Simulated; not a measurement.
## BaTiO3: 5 runs along one coordinate

System: BaTiO3 (Amm2, 5 atoms in the cell).
Method: Kohn-Sham DFT of a periodic cell, PBE, built-in PAW, no spin polarisation.

The 5 runs differ only in the geometry, by a strain of the cell at fixed fractional positions. Against run 3, the strain is εxx = η and εyy = η. The structure derives from an entry of the Crystallography Open Database.

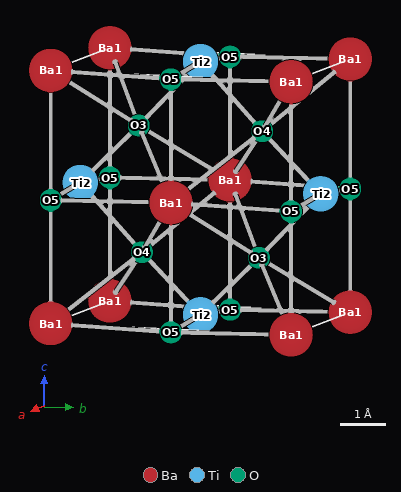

Figure 1. The structure of run 3 (ball-and-stick view of the cell 2 times as large as that of the calculation, set on its symmetry axes, seen slightly off an axis; atoms are numbered from 1 in the order of the input).

### Input of run 3
```yaml
crystal:
  lattice:
    - [3.9855, 0.0, 0.0]
    - [0.0, 2.8369, 2.84515]
    - [0.0, -2.8369, 2.84515]
  atoms:
    - { symbol: Ba, position: [0.0, 0.0, 0.0] }
    - { symbol: Ti, position: [0.5, 0.5124, 0.5124] }
    - { symbol: O, position: [0.5, 0.99184, 0.50524] }
    - { symbol: O, position: [0.5, 0.50524, 0.99184] }
    - { symbol: O, position: [0.0, 0.4874, 0.4874] }
hamiltonian:
  xc: pbe
  pseudopotentials: { kind: paw }
kpoints:
  mp_grid: { grid: [6, 6, 6] }
scf:
  occupations: { method: fermi_dirac, width: 0.05 }
output:
  forces: true
  stress: true
  eigenvalues: true
```

Command:
```bash
dft run input.yaml --threads 2 --pin off --max-ram 5632MiB --backend cpu --events-out ev --progress --plain --runs-dir out
```

Lattice vectors (Å) and fractional positions of run 3:
```
   3.985500    0.000000    0.000000
   0.000000    2.836900    2.845150
   0.000000   -2.836900    2.845150
Ba  0.000000  0.000000  0.000000
Ti  0.500000  0.512400  0.512400
O   0.500000  0.991840  0.505240
O   0.500000  0.505240  0.991840
O   0.000000  0.487400  0.487400
```

Run 4 differs from it as follows:
```diff
-    - [3.9855, 0.0, 0.0]
-    - [0.0, 2.8369, 2.84515]
-    - [0.0, -2.8369, 2.84515]
+    - [4.025355, 0.0, 0.0]
+    - [0.0, 2.865269, 2.84515]
+    - [0.0, -2.865269, 2.84515]
```

### Results, with one run withheld

| run | strain parameter η (%) | free energy per atom, from the lowest run given (meV) | pressure (GPa) | gap on the mesh (eV) |
| --- | --- | --- | --- | --- |
| 1 | −4.0000 | 76.24 | 19.32 | 1.96 |
| 2 | −2.0000 | 22.28 | 9.96 | 1.95 |
| 3 | 0.0000 | 0.00 | 2.31 | 1.91 |
| 4 | 1.0000 | ? | ? | ? |
| 5 | 4.0000 | 31.85 | −8.88 | 1.77 |

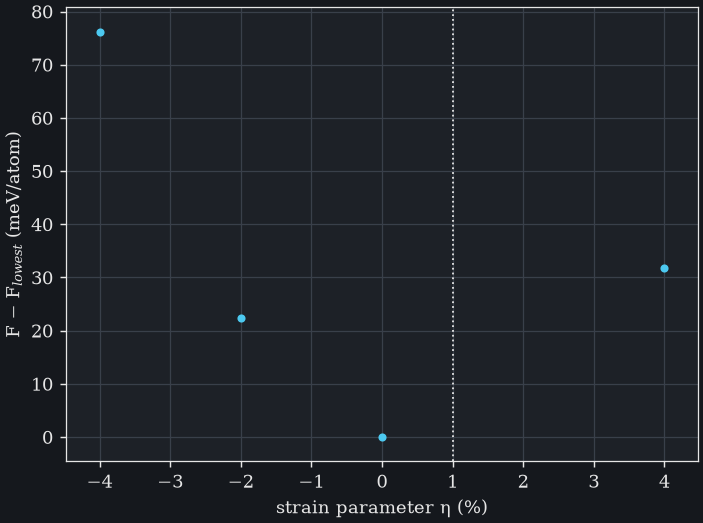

Figure 2. Free energy per atom of the runs given; the dotted line marks run 4.

Fit the runs given and predict run 4.

A quadratic polynomial in the coordinate, fitted to the 4 runs given, misses them by at most 1.35 meV per atom. With x = η + 0.5000, it reads F = 2.5735 − 8.8948 x + 3.4307 x² (meV per atom). At run 4 it gives −3.05 meV per atom, and the run itself gives −0.76. The fit has its minimum at η = 0.7964 %. The gap on the mesh goes, without turning, from 1.96 eV in run 1 to 1.77 eV in run 5; run 4 has 1.88 eV. These are gaps of this functional on this mesh, which can miss the band edges; they aren't the measured gap.

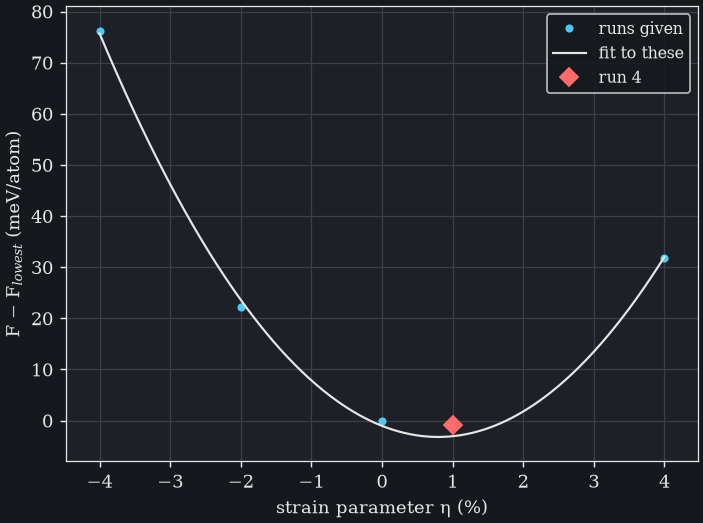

Figure 3. The fit and the withheld run.

### Output, shortened to warnings, some set-up lines, iterations and results (run 4)
```
Basis set: ecut = 420 eV, 1309 PW (Γ), exchange–correlation on 54×54×54 points (8 copies of the dense FFT grid, shifted against one another)
Symmetry: 4 space group operations
k-points: 52 of 216 (time reversal used)
Initial density: superposition of atomic densities (neutral atoms: chi_scale 0, normalization atom), corrected by the library's trained network
[...]
SCF iter   1: F=—  HF=-10159.571671 eV  |F-HF|=—  |Δ(HF+E_count)|=         —  Δρ=1.61e-3  dr2=1.12e-3  ethr=1.77e-3  ⟨swp⟩=6.1  Hψ=6508  notcnv=0
SCF iter   2: F=—  HF=-10159.571952 eV  |F-HF|=—  |Δ(HF+E_count)|=   2.81e-4  Δρ=7.69e-4  dr2=2.70e-4  ethr=2.80e-6  ⟨swp⟩=2.1  Hψ=2576  notcnv=0
SCF iter   3: F=—  HF=-10159.572094 eV  |F-HF|=—  |Δ(HF+E_count)|=   1.42e-4  Δρ=1.18e-4  dr2=1.50e-5  ethr=6.74e-7  ⟨swp⟩=2.6  Hψ=1858  notcnv=0
SCF iter   4: F=—  HF=-10159.571525 eV  |F-HF|=—  |Δ(HF+E_count)|=   5.70e-4  Δρ=4.51e-5  dr2=1.33e-6  ethr=3.74e-8  ⟨swp⟩=2.0  Hψ=2215  notcnv=0
SCF iter   5: F=-10159.571525 eV  HF=-10159.571525 eV  |F-HF|=5.59e-8  |Δ(HF+E_count)|=   1.14e-7  Δρ=1.28e-5  dr2=8.04e-8  ethr=3.33e-9  ⟨swp⟩=2.3  Hψ=2136  notcnv=0
SCF iter   6: F=-10159.571525 eV  HF=-10159.571525 eV  |F-HF|=2.31e-9  |Δ(HF+E_count)|=   1.51e-8  Δρ=3.92e-6  dr2=4.59e-9  ethr=2.01e-10  ⟨swp⟩=6.8  Hψ=6189  notcnv=0
SCF 1 converged in 6 iterations: F = -10159.571525 eV  dr2 = 4.59e-9
SCF converged after 6 iterations
Free energy (F): -10159.571525 eV
Harris-Foulkes:  -10159.571525 eV  (|F-HF|=2.31e-9)
Internal energy: -10159.571525 eV  (E = F + TS)
E sigma→0 (E₀):  -10159.571525 eV
Fermi energy:    10.949280 eV
--- Per-component energies (eV) ---
  E_band       = -153.239250
  E_kinetic    = 967.856340
  E_local      = -2127.527409  (includes V_loc(G=0)·N_el)
  E_nonlocal   = 203.400480
  E_hartree    = 828.471437
  E_xc         = -490.902077
  E_vxc        = -545.359083  (∫ρ·V_xc dr)
  E_paw        = -6744.231840  (= ΣΔE_a)
  E_vpaw       = -308.561007  (= ΣTr[D̂ρ^β])
  E_aug_tail   = 0.007382  (compensation charges beyond the density's cutoff)
  E_ewald      = -2796.645838
  E_smearing   = -0.000000  (= −TS)
  E_closure    = 0.000000  (closes the sum)
  Σ components = -10159.571525   (vs F -10159.571525, Δ=0.00e0)
--- Forces (eV/Å), atoms counted from 1 ---
  atom   1  Ba     0.00000000     0.00000000     0.14577355
  atom   2  Ti     0.00000000     0.00000000     0.24985359
  atom   3  O      0.00000000    -0.06719988    -0.31012469
  atom   4  O     -0.00000000     0.06719988    -0.31012469
  atom   5  O      0.00000000     0.00000000     0.22460674
  max |Σ_I F_I| component: 1.55e-5 eV/Å
--- Stress (GPa, compression-positive) ---
       -1.392002       0.000000       0.000000
        0.000000      -1.563939       0.000000
        0.000000       0.000000       0.101354
  P = ⅓ Tr σ = -0.9515 GPa (-9.515 kbar)
```

Run times: 5 timed runs behind this (PBE single point; inputs of 5 atoms) needed 4.5 to 4.8 s of wall time each (median 4.7 s), on 2 threads of Arm Neoverse V1. The hosts were shared, so the times are rough. The program was a development build.
